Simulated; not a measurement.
# Two runs on CoO

System: CoO (Fm-3m, 2 atoms in the cell).
Method of run A: Kohn-Sham DFT of a periodic cell, PBEsol, all-electron LAPW, scalar-relativistic, spin-polarised.

The structure derives from an entry of the Crystallography Open Database. Text and figures count atoms from 1; the logs count them from 0 in places.

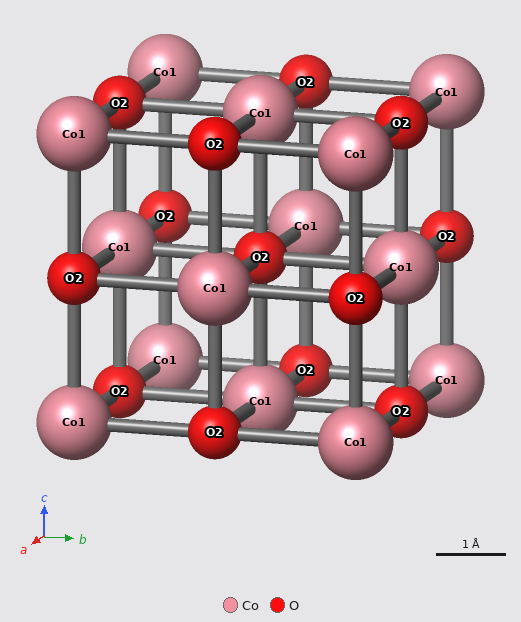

Fig. 1: The structure as given in the input (ball-and-stick view of the cell 4 times as large as that of the calculation, set on its symmetry axes, seen slightly off an axis; atoms are numbered from 1 in the order of the input). An atom can appear more than once, as a periodic image. Near neighbours in the periodic cell (some may lie outside the picture): Co has 6 O at 2.15 Å; O has 6 Co at 2.15 Å.

**Input file, run A**
```yaml
crystal:
  lattice:
    - [0.0, 2.1456163054, 2.1456163054]
    - [2.1456163054, 0.0, 2.1456163054]
    - [2.1456163054, 2.1456163054, 0.0]
  atoms:
    - { symbol: Co, position: [0.0, 0.0, 0.0], spin: 2.0 }
    - { symbol: O, position: [0.5, 0.5, 0.5] }
kpoints:
  mp_grid: { grid: [11, 11, 11] }
scf:
  occupations: { method: fermi_dirac, width: 0.05 }
hamiltonian:
  xc: pbesol
  pseudopotentials: { kind: all_electron, lapw: { basis_error: 0.001 } }
magnetization:
  spin_polarized: true
output:
  forces: true
  stress: true
  eigenvalues: true
```

Launched with:
```bash
dft run input.yaml --threads 2 --pin off --max-ram 6144MiB --backend cpu --events-out ev --progress --plain --runs-dir out
```

Hardware: 2 threads of Arm Neoverse V1, 112 GiB of memory available, shared host.

**Output, shortened to warnings, some set-up lines, iterations and results (run A)**
```
Basis set: ecut = 354.4067233660953 eV, 307 PW (Γ), exchange–correlation at level 2
Symmetry: 48 space group operations
k-points: 56 of 1331
Initial density: superposition of atomic densities (chi_scale 0.1, normalization cell, long waves kept (reshape's long-wave potential 0.00 eV rms))
[...]
SCF iter   1: F=—  HF=-39925.409919 eV  |F-HF|=—  |Δ(HF+E_count)|=         —  Δρ=5.79e-2 (↑5.35e-2 ↓5.79e-2)  dr2=1.46e0  dr2_m=2.63e-1  M=3.000 μB ∫|m|=3.002 μB  β_m=0.30  …
SCF iter   2: F=—  HF=-39924.685863 eV  |F-HF|=—  |Δ(HF+E_count)|=   7.24e-1  Δρ=3.30e-2 (↑3.30e-2 ↓2.90e-2)  dr2=3.13e-1  dr2_m=1.14e-1  M=2.993 μB ∫|m|=2.995 μB  β_m=0.47  …
SCF iter   3: F=—  HF=-39924.722525 eV  |F-HF|=—  |Δ(HF+E_count)|=   3.67e-2  Δρ=2.04e-2 (↑1.80e-2 ↓2.04e-2)  dr2=2.74e-1  dr2_m=1.57e-2  M=3.000 μB ∫|m|=3.009 μB  β_m=0.47  …
SCF iter   4: F=—  HF=-39924.628030 eV  |F-HF|=—  |Δ(HF+E_count)|=         —  Δρ=5.08e-3 (↑3.83e-3 ↓5.08e-3)  dr2=3.31e-3  dr2_m=2.42e-3  M=2.967 μB ∫|m|=2.979 μB  β_m=0.47  …
SCF iter   5: F=—  HF=-39924.636703 eV  |F-HF|=—  |Δ(HF+E_count)|=         —  Δρ=3.69e-3 (↑3.69e-3 ↓2.33e-3)  dr2=8.45e-3  dr2_m=2.49e-4  M=2.990 μB ∫|m|=3.005 μB  β_m=0.42  …
SCF iter   6: F=—  HF=-39924.630605 eV  |F-HF|=—  |Δ(HF+E_count)|=   6.10e-3  Δρ=1.78e-3 (↑1.78e-3 ↓1.43e-3)  dr2=3.55e-4  dr2_m=3.60e-4  M=2.979 μB ∫|m|=2.994 μB  β_m=0.58  …
SCF iter   7: F=—  HF=-39924.631913 eV  |F-HF|=—  |Δ(HF+E_count)|=   1.31e-3  Δρ=6.65e-4 (↑6.65e-4 ↓3.72e-4)  dr2=6.27e-5  dr2_m=3.84e-5  M=2.980 μB ∫|m|=2.996 μB  β_m=0.62  …
SCF iter   8: F=—  HF=-39924.631988 eV  |F-HF|=—  |Δ(HF+E_count)|=   7.51e-5  Δρ=1.63e-4 (↑9.78e-5 ↓1.63e-4)  dr2=7.19e-7  dr2_m=2.93e-6  M=2.979 μB ∫|m|=2.996 μB  β_m=0.64  …
SCF iter   9: F=—  HF=-39924.631993 eV  |F-HF|=—  |Δ(HF+E_count)|=   5.27e-6  Δρ=3.61e-5 (↑3.02e-5 ↓3.61e-5)  dr2=5.76e-8  dr2_m=1.85e-7  M=2.979 μB ∫|m|=2.996 μB  β_m=0.73  …
SCF iter  10: F=—  HF=-39924.631994 eV  |F-HF|=—  |Δ(HF+E_count)|=   1.04e-6  Δρ=6.95e-6 (↑6.95e-6 ↓6.82e-6)  dr2=1.62e-9  dr2_m=7.46e-9  M=2.979 μB ∫|m|=2.996 μB  β_m=0.86  …
SCF iter  11: F=-39924.631994 eV  HF=-39924.631994 eV  |F-HF|=8.42e-9  |Δ(HF+E_count)|=   5.29e-8  Δρ=1.99e-6 (↑1.64e-6 ↓1.99e-6)  dr2=2.43e-9  dr2_m=9.51e-11  M=2.979 μB …
SCF 1 converged in 11 iterations: F = -39924.631994 eV  dr2 = 2.43e-9
SCF converged after 11 iterations
Magnetization: 2.9795 μB (13.9897 up, 11.0103 down)
Absolute magnetization: 2.9964 μB (∫|ρ↑−ρ↓|)
Spin contamination: 0.0071 ħ² per cell (⟨S²⟩ above its minimum at these occupations)
Per-site moments (μB) at R_I (Å): [(2.6178980169300665, 1.1719595780498466), (0.3441919583755677, 0.9736566953779788)]
Free energy (F): -39924.631994 eV
Harris-Foulkes:  -39924.631994 eV  (|F-HF|=8.42e-9)
Internal energy: -39924.599945 eV  (E = F + TS)
E sigma→0 (E₀):  -39924.615969 eV
Entropy (-TS):   -0.032049 eV (-16.025 meV/atom)
Fermi energy:    13.609404 eV
--- Per-component energies (eV) ---
  E_band       = -1292.805964
  E_kinetic    = 40474.563615
  E_xc         = -1815.734940
  E_electrostatic = -78583.428619  (all electrons and nuclei)
  E_smearing   = -0.032049  (= −TS)
  E_closure    = 0.000000  (closes the sum)
  E_atoms      = -39909.458948  (free atoms, spherical and without spin; not in F)
  Σ components = -39924.631994   (vs F -39924.631994, Δ=0.00e0)
  Basis errors (estimates in eV, not in F): energy 3.6e-4 per atom: plane waves 3.2e-4 (1.8e-4 summed), levels above the bands 4.1e-133, relativity 5.2e-8, radial functions 3.8e-5, core shells 5.7e-9; eigenvalues (radial functions only) 1.2e-5; not estimated: angular momenta, meshes, grids; target …
--- Forces (eV/Å), atoms counted from 1 ---
  atom   1  Co    -0.00000000    -0.00000000    -0.00000000
  atom   2  O      0.00000000    -0.00000000     0.00000000
  max |Σ_I F_I| component: 3.48e-30 eV/Å
--- Stress (GPa, compression-positive) ---
      -13.752822       0.000000       0.000000
        0.000000     -13.752822      -0.000000
        0.000000      -0.000000     -13.752822
  P = ⅓ Tr σ = -13.7528 GPa (-137.528 kbar)
```

The input of run B differs as follows (lines with − go, lines with + come):
```diff
-  xc: pbesol
+  xc: lda
```

How does run B compare with run A?

The total energies belong to different methods, so their difference says nothing on which is more stable or more accurate. The pressure goes from −13.75 to −21.65 GPa. The functional changes from PBEsol to LDA. Along LDA, PBEsol, PBE and RPBE the binding weakens and the preferred volume grows, so the same cell is under more pressure with the later ones. The number of SCF iterations is the same.

**Output, shortened to warnings, some set-up lines, iterations and results (run B)**
```
Basis set: ecut = 354.29504591657565 eV, 307 PW (Γ), exchange–correlation at level 2
Symmetry: 48 space group operations
k-points: 56 of 1331
Initial density: superposition of atomic densities (chi_scale 0.1, normalization cell, long waves kept (reshape's long-wave potential 0.00 eV rms))
[...]
SCF iter   1: F=—  HF=-39889.651571 eV  |F-HF|=—  |Δ(HF+E_count)|=         —  Δρ=5.76e-2 (↑5.43e-2 ↓5.76e-2)  dr2=1.50e0  dr2_m=2.58e-1  M=3.000 μB ∫|m|=3.001 μB  β_m=0.30  …
SCF iter   2: F=—  HF=-39888.865841 eV  |F-HF|=—  |Δ(HF+E_count)|=   7.86e-1  Δρ=3.21e-2 (↑3.21e-2 ↓2.67e-2)  dr2=2.93e-1  dr2_m=1.01e-1  M=2.959 μB ∫|m|=2.960 μB  β_m=0.45  …
SCF iter   3: F=—  HF=-39888.791593 eV  |F-HF|=—  |Δ(HF+E_count)|=         —  Δρ=1.62e-2 (↑1.62e-2 ↓1.32e-2)  dr2=1.22e-1  dr2_m=1.76e-2  M=2.977 μB ∫|m|=2.984 μB  β_m=0.45  …
SCF iter   4: F=—  HF=-39888.769118 eV  |F-HF|=—  |Δ(HF+E_count)|=         —  Δρ=5.65e-3 (↑5.65e-3 ↓4.34e-3)  dr2=4.69e-3  dr2_m=3.09e-3  M=2.894 μB ∫|m|=2.901 μB  β_m=0.46  …
SCF iter   5: F=—  HF=-39888.773037 eV  |F-HF|=—  |Δ(HF+E_count)|=   3.92e-3  Δρ=5.24e-3 (↑5.24e-3 ↓4.13e-3)  dr2=1.07e-2  dr2_m=2.11e-3  M=2.946 μB ∫|m|=2.955 μB  β_m=0.50  …
SCF iter   6: F=—  HF=-39888.769217 eV  |F-HF|=—  |Δ(HF+E_count)|=   3.82e-3  Δρ=8.59e-4 (↑2.63e-4 ↓8.59e-4)  dr2=1.31e-4  dr2_m=4.81e-5  M=2.925 μB ∫|m|=2.936 μB  β_m=0.53  …
SCF iter   7: F=—  HF=-39888.769198 eV  |F-HF|=—  |Δ(HF+E_count)|=   1.81e-5  Δρ=3.30e-4 (↑1.02e-4 ↓3.30e-4)  dr2=1.93e-5  dr2_m=7.24e-6  M=2.928 μB ∫|m|=2.939 μB  β_m=0.70  …
SCF iter   8: F=—  HF=-39888.769204 eV  |F-HF|=—  |Δ(HF+E_count)|=   5.56e-6  Δρ=6.11e-5 (↑4.81e-5 ↓6.11e-5)  dr2=4.50e-7  dr2_m=4.43e-7  M=2.930 μB ∫|m|=2.941 μB  β_m=0.82  …
SCF iter   9: F=—  HF=-39888.769204 eV  |F-HF|=—  |Δ(HF+E_count)|=   4.72e-7  Δρ=3.27e-5 (↑1.39e-5 ↓3.27e-5)  dr2=2.26e-7  dr2_m=6.28e-8  M=2.930 μB ∫|m|=2.941 μB  β_m=0.91  …
SCF iter  10: F=—  HF=-39888.769204 eV  |F-HF|=—  |Δ(HF+E_count)|=   1.95e-8  Δρ=3.72e-6 (↑2.47e-6 ↓3.72e-6)  dr2=2.31e-9  dr2_m=1.34e-9  M=2.930 μB ∫|m|=2.941 μB  β_m=0.96  …
SCF iter  11: F=-39888.769204 eV  HF=-39888.769204 eV  |F-HF|=1.45e-9  |Δ(HF+E_count)|=  3.13e-10  Δρ=1.28e-6 (↑5.65e-7 ↓1.28e-6)  dr2=4.26e-10  dr2_m=9.36e-11  M=2.930 μB …
SCF 1 converged in 11 iterations: F = -39888.769204 eV  dr2 = 4.26e-10
SCF converged after 11 iterations
Magnetization: 2.9300 μB (13.9650 up, 11.0350 down)
Absolute magnetization: 2.9413 μB (∫|ρ↑−ρ↓|)
Spin contamination: 0.0074 ħ² per cell (⟨S²⟩ above its minimum at these occupations)
Per-site moments (μB) at R_I (Å): [(2.5548809342368575, 1.1720463900596079), (0.35205922977288795, 0.9735698833682176)]
Free energy (F): -39888.769204 eV
Harris-Foulkes:  -39888.769204 eV  (|F-HF|=1.45e-9)
Internal energy: -39888.735738 eV  (E = F + TS)
E sigma→0 (E₀):  -39888.752471 eV
Entropy (-TS):   -0.033467 eV (-16.733 meV/atom)
Fermi energy:    13.361168 eV
--- Per-component energies (eV) ---
  E_band       = -1291.922943
  E_kinetic    = 40420.069058
  E_xc         = -1778.704705
  E_electrostatic = -78530.100091  (all electrons and nuclei)
  E_smearing   = -0.033467  (= −TS)
  E_closure    = 0.000000  (closes the sum)
  E_atoms      = -39872.808796  (free atoms, spherical and without spin; not in F)
  Σ components = -39888.769204   (vs F -39888.769204, Δ=0.00e0)
  Basis errors (estimates in eV, not in F): energy 3.6e-4 per atom: plane waves 3.3e-4 (1.8e-4 summed), levels above the bands 2.8e-132, relativity 4.3e-9, radial functions 3.0e-5, core shells 7.3e-9; eigenvalues (radial functions only) 1.2e-5; not estimated: angular momenta, meshes, grids; target …
--- Forces (eV/Å), atoms counted from 1 ---
  atom   1  Co     0.00000000    -0.00000000    -0.00000000
  atom   2  O      0.00000000    -0.00000000     0.00000000
  max |Σ_I F_I| component: 2.71e-30 eV/Å
--- Stress (GPa, compression-positive) ---
      -21.649102      -0.000000       0.000000
       -0.000000     -21.649102      -0.000000
        0.000000      -0.000000     -21.649102
  P = ⅓ Tr σ = -21.6491 GPa (-216.491 kbar)
```

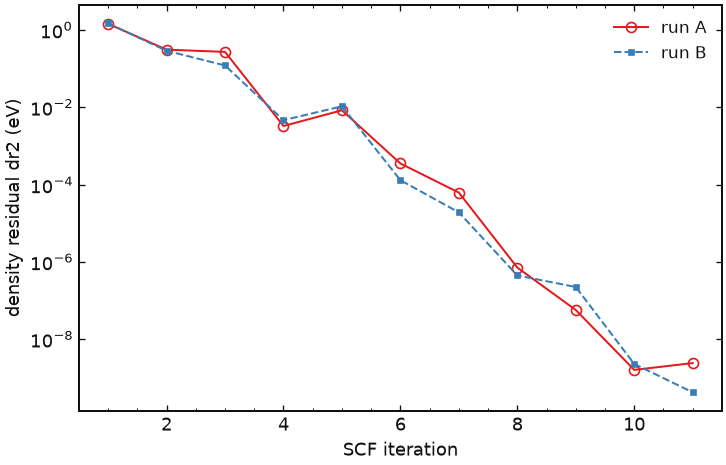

Fig. 2: Convergence of the two runs: density residual dr2 against the SCF iteration. Run A takes 11 iterations in all, and run B takes 11.

**The two runs side by side**

| quantity | run A | run B |
| --- | --- | --- |
| outcome | converged | converged |
| free energy per atom (eV) | −19962.3160 | −19944.3846 |
| energy per atom, smearing taken to zero (eV) | −19962.3080 | −19944.3762 |
| gap on the mesh (eV) | 0.00 | 0.00 |
| net moment of the cell (μB) | 2.98 | 2.93 |
| absolute moment of the cell (μB) | 3.00 | 2.94 |
| pressure (GPa) | −13.75 | −21.65 |
| largest force (eV/Å) | 0.000 | 0.000 |
| SCF iterations | 11 | 11 |
| irreducible k-points | 56 | 56 |
| plane waves at Γ | 307 | 307 |
| wall time (shared host) | 14 s | 13 s |

For run A: The cell is under a tension of 13.8 GPa at this level, so it is not at its volume of zero pressure. For run B: The cell is under a tension of 22 GPa at this level, so it is not at its volume of zero pressure.
